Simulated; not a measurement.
Geometry relaxation, with input and output: SbPd (part 2 of 2)

Continued. System: SbPd (4 atoms in the cell). Method: DFT PBEsol, scalar-relativistic, plane waves, PAW, no spin polarisation; cutoff 420 eV, 12×12×8 k-mesh, Gaussian smearing of 0.1 eV. The structure derives from an entry of the Crystallography Open Database. It belongs to a series of runs on one base structure; here: relaxed at 5 GPa.

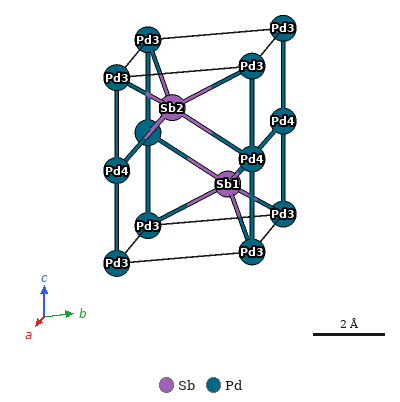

*The geometry at step 3 of the log (ball-and-stick view of the cell of the calculation, seen slightly off an axis; atoms are numbered from 1 in the order of the input).*

```
basis re-selected at this cell: Δ(F+E_penalty+E_count) = -2.758e-5 eV, ΔP = -0.000 GPa vs the last step (what re-selecting the basis moved, of the pressure what is left beyond the Pulay correction that the steps carried, after the strain that the cell walked since its last selection, with what the two solves' SCF thresholds leave and, on support functions, any second-order correction that the steps lacked; it is no measure of the basis error at this ecutwfc). This SCF's stress stands 1.48e-3 GPa from its target on what of the cell is left free (relax.cell.stress_tol is 8.00e-2 GPa) and its largest allowed force component is 2.78e-17 eV/Å (relax.f_tol is 8.00e-3 eV/Å): within both
SCF converged after 7 iterations
Free energy (F): -26631.255437 eV
Harris-Foulkes:  -26631.255437 eV  (|F-HF|=0.00e0)
Internal energy: -26631.247940 eV  (E = F + TS)
E sigma→0 (E₀):  -26631.251688 eV
Entropy (-TS):   -0.007497 eV (-1.874 meV/atom)
Fermi energy:    16.033599 eV
--- Per-component energies (eV) ---
  E_band       = -612.759578
  E_kinetic    = 1450.984896
  E_local      = -7156.444609  (includes V_loc(G=0)·N_el)
  E_nonlocal   = 1169.595569
  E_hartree    = 3099.628865
  E_xc         = -614.266634
  E_vxc        = -620.981749  (∫ρ·V_xc dr)
  E_paw        = -16373.603487  (= ΣΔE_a)
  E_vpaw       = -1655.171815  (= ΣTr[D̂ρ^β])
  E_aug_tail   = 0.000399  (compensation charges beyond the density's cutoff)
  E_ewald      = -8208.411701
  E_core_change = 1.268762  (= ΣΔE_core)
  E_smearing   = -0.007497  (= −TS)
  E_closure    = 0.000000  (closes the sum)
  Σ components = -26631.255437   (vs F -26631.255437, Δ=0.00e0)
--- Forces (eV/Å), atoms counted from 1 ---
  atom   1  Sb    -0.00000000    -0.00000000     0.00000000
  atom   2  Sb     0.00000000     0.00000000     0.00000000
  atom   3  Pd     0.00000000     0.00000000     0.00000000
  atom   4  Pd    -0.00000000     0.00000000     0.00000000
  max |Σ_I F_I| component: 2.10e-30 eV/Å
--- Stress (GPa, compression-positive) ---
        4.998522      -0.000000       0.000000
       -0.000000       4.998522       0.000000
        0.000000       0.000000       5.000328
  P = ⅓ Tr σ = 4.9991 GPa (49.991 kbar)
--- Band table (eV; the first three rows and the last of 95) ---
  k-point 0: bands = ["-68.9880", "-68.9692", "-34.8562", "-34.7781", "-34.7781", "-34.7557", "-34.7557", "-34.6303", "-13.2681", "-13.2681", "-13.2423", "-13.2418", "-13.2418", "-13.2383", "-13.2355", "-13.2355", "-13.2281", "-13.2281", "3.5313", "7.1446", "9.5586", "10.4642", "10.4642", "10.9156", "11.8638", "11.8638", "12.4335", "12.4335", "13.5375", "13.5375", "15.9483", "16.5592", "16.5592", "18.7676", "19.0309", "19.2897", "19.2897", "21.8639", "21.9836", "21.9836"]
  k-point 1: bands = ["-68.9873", "-68.9699", "-34.8477", "-34.7772", "-34.7772", "-34.7565", "-34.7565", "-34.6390", "-13.2670", "-13.2670", "-13.2424", "-13.2424", "-13.2421", "-13.2384", "-13.2354", "-13.2354", "-13.2288", "-13.2288", "3.6085", "6.7831", "9.9680", "10.5223", "10.5223", "10.9960", "11.9073", "11.9073", "12.3400", "12.3400", "13.4083", "13.4083", "15.7664", "16.7608", "16.7608", "18.3362", "19.2340", "19.2445", "19.2445", "22.0009", "22.0009", "22.1357"]
  k-point 2: bands = ["-68.9853", "-68.9720", "-34.8234", "-34.7748", "-34.7748", "-34.7590", "-34.7590", "-34.6637", "-13.2636", "-13.2636", "-13.2443", "-13.2443", "-13.2416", "-13.2388", "-13.2351", "-13.2351", "-13.2306", "-13.2306", "3.8382", "6.0799", "10.6931", "10.6931", "10.7682", "11.2182", "12.0344", "12.0344", "12.0784", "12.0784", "13.1187", "13.1187", "15.3915", "17.2509", "17.2509", "17.3992", "19.0975", "19.0975", "19.7555", "22.0700", "22.0700", "22.5606"]
  k-point 94: bands = ["-68.9785", "-68.9785", "-34.7693", "-34.7693", "-34.7686", "-34.7686", "-34.7436", "-34.7436", "-13.2575", "-13.2575", "-13.2502", "-13.2502", "-13.2336", "-13.2336", "-13.2318", "-13.2318", "-13.2255", "-13.2255", "6.1122", "6.1122", "10.2873", "10.2873", "11.2333", "11.2333", "11.5690", "11.5690", "12.6081", "12.6081", "12.6529", "12.6529", "13.7073", "13.7073", "14.1307", "14.1307", "20.0009", "20.0009", "22.6014", "22.6014", "23.3369", "23.3369"]
--- Relaxed structure (3 steps of the walk, 2 accepted, 1 SCFs on fresh bases) ---
  F+E_penalty+E_count = -26631.25543681 eV   max|allowed force component| = 2.776e-17 eV/Å   (the final SCF, on the basis selected at the relaxed cell)
  cell:  # Å, volume = 77.6838 Å³
    - [4.037061346777426, 2.8875923675035367e-11, 0.0]
    - [-2.01853067341372, 3.496197682931032, 0.0]
    - [0.0, 0.0, 5.503882834749955]
  atoms:
    - { symbol: Sb, position: [0.33333333333333326, 0.6666666666666667, 0.24999999999999997] }
    - { symbol: Sb, position: [0.6666666666666667, 0.3333333333333333, 0.7499999999999999] }
    - { symbol: Pd, position: [2.37066657975586e-34, 2.2012293702187497e-34, 0.0] }
    - { symbol: Pd, position: [2.375637428658512e-34, 2.2012293702187087e-34, 0.49999999999999994] }
```

Trajectory as extended XYZ (Å, eV, eV/Å), 4 frames, from step=1 to step=4:
```
4
Lattice="4.0359 0.0000 0.0000 -2.0179 3.4952 0.0000 0.0000 0.0000 5.5014" Properties=species:S:1:pos:R:3:forces:R:3 step=1 energy=-26631.25289 pressure_GPa=5.15
Sb    0.0000    2.3301    1.3753    0.0000   0.0000   0.0000
Sb    2.0179    1.1651    4.1260    0.0000   0.0000   0.0000
Pd    0.0000    0.0000    0.0000    0.0000   0.0000   0.0000
Pd    0.0000    0.0000    2.7507    0.0000   0.0000   0.0000
4
Lattice="4.0390 0.0000 0.0000 -2.0195 3.4979 0.0000 0.0000 0.0000 5.5065" Properties=species:S:1:pos:R:3:forces:R:3 step=2 energy=-26631.25879 pressure_GPa=4.79 accepted=F
Sb    0.0000    2.3319    1.3766    0.0000   0.0000   0.0000
Sb    2.0195    1.1660    4.1299    0.0000   0.0000   0.0000
Pd    0.0000    0.0000    0.0000    0.0000   0.0000   0.0000
Pd    0.0000    0.0000    2.7532    0.0000   0.0000   0.0000
4
Lattice="4.0371 0.0000 0.0000 -2.0185 3.4962 0.0000 0.0000 0.0000 5.5039" Properties=species:S:1:pos:R:3:forces:R:3 step=3 energy=-26631.25541 pressure_GPa=5.00
Sb    0.0000    2.3308    1.3760    0.0000   0.0000   0.0000
Sb    2.0185    1.1654    4.1279    0.0000   0.0000   0.0000
Pd    0.0000    0.0000    0.0000    0.0000   0.0000   0.0000
Pd    0.0000    0.0000    2.7519    0.0000   0.0000   0.0000
4
Lattice="4.0371 0.0000 0.0000 -2.0185 3.4962 0.0000 0.0000 0.0000 5.5039" Properties=species:S:1:pos:R:3:forces:R:3 step=4 energy=-26631.25544 pressure_GPa=5.00
Sb    0.0000    2.3308    1.3760    0.0000   0.0000   0.0000
Sb    2.0185    1.1654    4.1279    0.0000   0.0000   0.0000
Pd    0.0000    0.0000    0.0000    0.0000   0.0000   0.0000
Pd    0.0000    0.0000    2.7519    0.0000   0.0000   0.0000
```

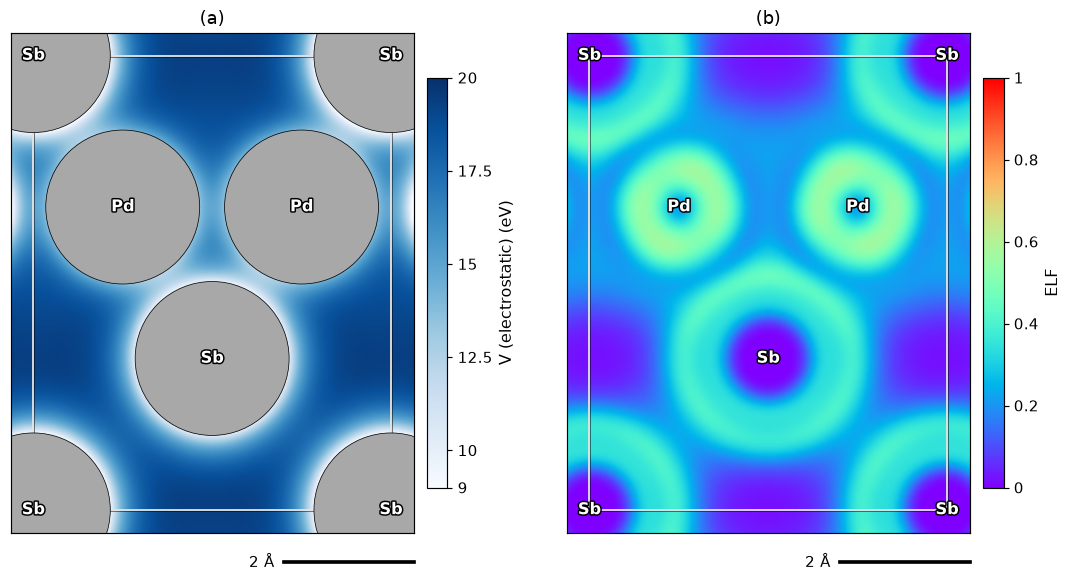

*(a) electrostatic potential (local pseudopotential plus Hartree) felt by an electron; (b) electron localisation function on the (110) plane of the conventional cell. Grey discs, where drawn, cover atomic cores.*

Sb–Pd (2.71 Å): the ELF is about 0.40 at the midpoint, which marks metallic bonding. Pd–Pd (2.75 Å): the ELF is about 0.20 at the midpoint; no shared electron pair. The strong features right at Pd lie inside the PAW spheres (semicore, d or f shells) and say nothing about bonding. Outside the cores the potential energy rises away from the atoms and is highest about 2.4 Å from the nearest atoms; outside the discs it spans about 10 eV, and its zero is arbitrary. In a PAW calculation such maps are meaningful between the atoms, not at the nuclei.

This output came from the following input.

Input:
```yaml
crystal:
  lattice:
    - [4.0358841411, 0.0, 0.0]
    - [-2.0179420706, 3.4951781929, 0.0]
    - [0.0, 0.0, 5.5013947661]
  atoms:
    - { symbol: Sb, position: [0.3333333333, 0.6666666667, 0.25] }
    - { symbol: Sb, position: [0.6666666667, 0.3333333333, 0.75] }
    - { symbol: Pd, position: [0.0, 0.0, 0.0] }
    - { symbol: Pd, position: [0.0, 0.0, 0.5] }
basis:
  ecutwfc: 420
kpoints:
  mp_grid: { grid: [12, 12, 8] }
hamiltonian:
  xc: pbesol
scf:
  occupations: { method: gaussian, width: 0.1 }
output:
  forces: true
  stress: true
  eigenvalues: true
  write_density: true
  write_potential: true
  elf: true
  volumetric_format: npy
relax:
  adjacent_minimum: "off"
  f_tol: 0.008
  max_steps: 50
  cell: { stress_tol: 0.08, p_target: 5.0 }
```

Launched with:
```bash
dft run input.yaml --threads 1 --pin off --max-ram 2560MiB --backend cpu --events-out ev --progress --plain --runs-dir out
```

Key numbers:

| quantity | value |
| --- | --- |
| outcome | converged |
| space group (tolerance 0.01 Å) | P6₃/mmc (194) |
| electrons treated | 66 |
| free energy | −26631.2554 eV |
| Fermi energy | 16.034 eV |
| gap on the k-point mesh | none (metallic) |
| pressure | 5.00 GPa |
| final volume | 77.68 Å³ |
| largest force (length of the vector) at the end | under 0.001 eV/Å |
| final cell | a = 4.037 Å, b = 4.037 Å, c = 5.504 Å, α = 90.00°, β = 90.00°, γ = 120.00° |
| hardware | 1 thread of Arm Neoverse V1, 24 GiB of memory available, shared host |
| wall time | 69 s |
| peak memory | 0.5 GiB |
